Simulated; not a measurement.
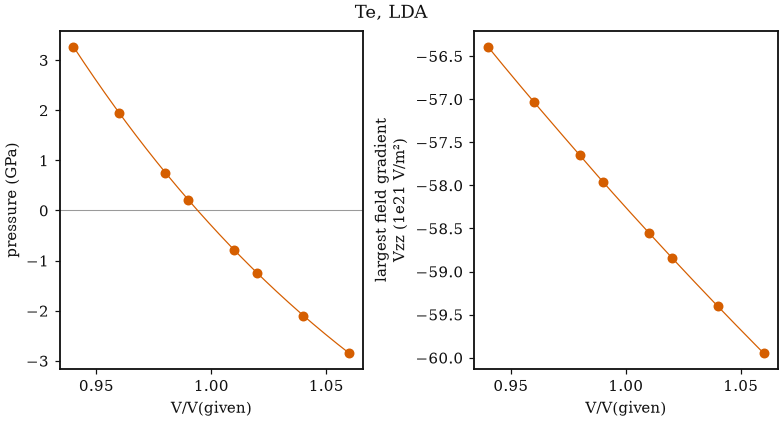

Plotted: pressure and largest field gradient Vzz against V/V(given) for Te, space group P3_121 (No. 152).

The given structure:
```
Te
1.0
     4.45800    0.00000    0.00000
    -2.22900    3.86070    0.00000
     0.00000    0.00000    5.92500
Te
3
Direct
  0.74500 0.00000 0.33333
  0.00000 0.74500 0.66667
  0.25500 0.25500 0.00000
```

Calculation: periodic Kohn-Sham DFT of a crystal at fixed atoms, scaled to the stated factor times the given cell; pressure positive in compression. Level: LDA.

- method: all-electron PAW
- relativity: scalar
- k mesh: 9×9×6
- occupations: Fermi–Dirac
- smearing width: 0.08 eV
- nucleus: Gaussian

V(given) is 33.99 Å³/atom.

The numbers behind the figure:

```csv
V/V(given),pressure (GPa),largest field gradient Vzz (1e21 V/m²)
0.94,3.267,-56.391
0.96,1.940,-57.032
0.98,0.755,-57.652
0.99,0.211,-57.958
1.01,-0.791,-58.550
1.02,-1.251,-58.839
1.04,-2.096,-59.403
1.06,-2.850,-59.949
```

Keep in mind: field gradient without spin-orbit coupling on heavy atoms; no spin-orbit coupling on heavy atoms; small gap, it may come from the mesh; the atomic fractions, and in a volume scan the shape, are frozen while scaling, which makes layered, chain and framework solids too stiff.

Cost: 8 timed runs behind this (inputs of 3 atoms) took 10 to 11 s of wall time each (median 10 s), on one thread of Arm Neoverse V2. Launch command: `dft run input.yaml --threads 1 --pin off --max-ram 6144MiB --backend cpu --events-out ev --progress --plain --runs-dir out`. The hosts were shared with other jobs. The program was a development build.
